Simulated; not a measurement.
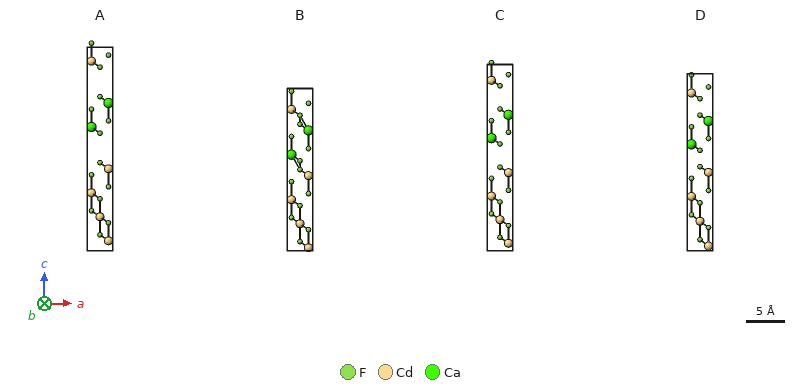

4 geometries from one relaxation of an interface cell of composition Ca₂Cd₅F₁₄, in shuffled order. Style: ball-and-stick. Shown: the cell of the calculation (origin shifted), along the b axis.

Case: film shifted by (0, 0) in the plane.

Theory: DFT PBE, scalar-relativistic, plane waves, PAW. Settings: plane-wave cutoff 420 eV; k-point mesh 9 × 9 × 1; occupations gaussian; smearing width 0.05 eV; no spin polarisation; cell relaxed at fixed a, b, gamma, alpha, beta; force threshold 0.02 eV/Å; at most 70 steps.

Put them in the order of the run, from the start to the converged end.

Answer. B, D, C, A. They are steps 0, 4, 12, 25, at +28.201 eV per cell of the calculation, +1.624 eV per cell of the calculation, +0.208 eV per cell of the calculation relative to the last. The largest moves relative to the cell, 1.81 Å, are those of F atoms. Largest moves by element: F 1.81 Å, Cd 1.62 Å, Ca 0.42 Å. The drawn cell changes as follows: a = b unchanged at 3.876 Å, c 21.389 → 26.830 Å (+25.4 %); the volume changes by +25.4 %. Among the contacts that change: F–F 1.170 → 3.889 Å, Ca–F 2.984 → 5.213 Å, Ca–F 2.397 → 2.356 Å, Ca–F 2.378 → 2.383 Å. Near contacts open: F–F (1.17 → 3.89 Å). After 18 accepted moves (25 points after the start) the energy has fallen by 28.201 eV per cell of the calculation. Largest force component: 24 eV/Å at the start, 0.0014 eV/Å at the end. Pressure: 20.60 GPa at the start and −1.74 GPa at the end. The line search rejected the trial steps at points 7, 8 of the run, counted from 0. At 5 points the geometry stayed and the basis and grid were re-selected for the new cell (energy shift of 0.416 eV per cell of the calculation at most each time). The run took 8.2 min on 4 threads of AMD EPYC (Zen 3), on a shared host, peak memory 1.4 GiB.
